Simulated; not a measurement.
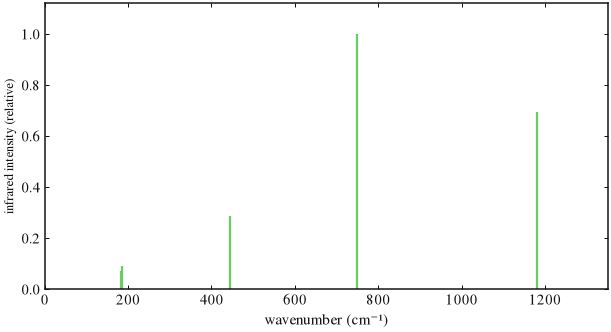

Computed with an electronic-structure code: perturbation theory at the zone centre of a relaxed insulator, optical modes (intensities summed over a level), dielectric tensors and Born charges, a negative frequency is imaginary, spin-unpolarised plane waves. Level: PBEsol.

```tsv
setting	value
periodic directions	3
potentials	PAW
wave cutoff	420 eV
k mesh	6×6×6
```

Structure:
```
CELL_PARAMETERS angstrom
4.12693 0.00000 0.00000
-2.06346 3.57402 0.00000
0.00000 0.00000 4.53522
ATOMIC_POSITIONS crystal
Ca 0.00000 0.00000 0.00541
Al 0.66667 0.33333 0.46316
Si 0.33333 0.66667 0.56448
H 0.66667 0.33333 0.07365
```

Infrared spectrum of the zone-centre phonons for CaAlSiH, space group P3m1 (No. 156). The spectrum is scaled to its strongest line. These are zero-field (TO) frequencies; inactive modes don't show.

The strongest infrared line is at 748.7 cm⁻¹, followed by 1180.0 (69 % of it), 444.9 (29 % of it) and 184.4 (9 % of it).

Note: response not fully shown to be converged on the k mesh.

Timing: the PBEsol phonon run behind this needed 2.4 min (wall time) on 2 threads of Arm Neoverse N1, with a peak memory of 1.2 GiB. Command: `dft run input.yaml --threads 2 --pin off --max-ram 2211MiB --backend cpu --events-out ev --progress --plain --runs-dir out`. The host was shared, so the time is rough. The program was a development build.
